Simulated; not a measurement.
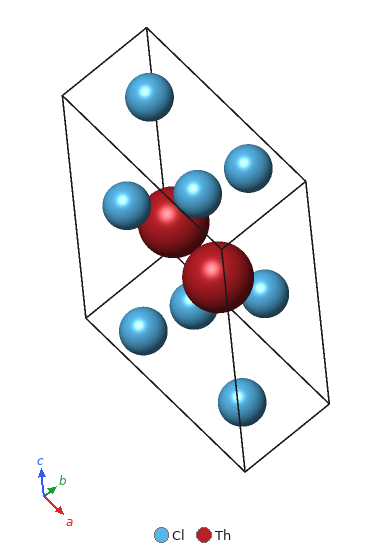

An orthographic spheres-only view of the structure, slightly off an axis. Thin lines show the simulation cell, with boundary atoms drawn in all their periodic places.

```
CELL_PARAMETERS angstrom
-4.23128 4.23128 3.72219
4.23128 -4.23128 3.72219
4.23128 4.23128 -3.72219
ATOMIC_POSITIONS crystal
Cl 0.36250 0.79920 0.56330
Cl 0.79920 0.73590 0.43670
Cl 0.73590 0.79920 0.93670
Cl 0.79920 0.36250 0.06330
Cl 0.63750 0.20080 0.43670
Cl 0.20080 0.63750 0.93670
Cl 0.26410 0.20080 0.06330
Cl 0.20080 0.26410 0.56330
Th 0.87500 0.12500 0.75000
Th 0.12500 0.87500 0.25000
```

Method: DFT, PAW plane waves, PBE; a basis cut at 420 eV, k-mesh 5×5×5, Fermi-Dirac smearing of 0.1 eV, no spin polarisation.

### List the Bader charges.

Th +2.53 e; Cl -0.63 e.

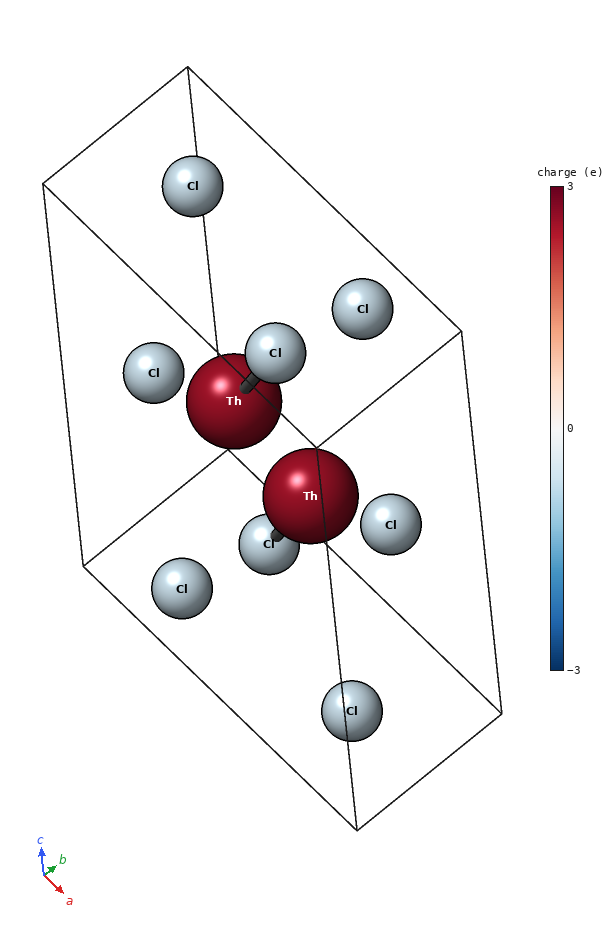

The atoms coloured by those charges.

The model is a structure as deposited in the Crystallography Open Database, scaled to 99.2 % of the listed volume; its atoms and cell weren't optimised. It went into a calculation with the program.

Cost: the run behind this (10 atoms in its input) took 70 s of wall time on one thread (processor not recorded). The program was a development build.
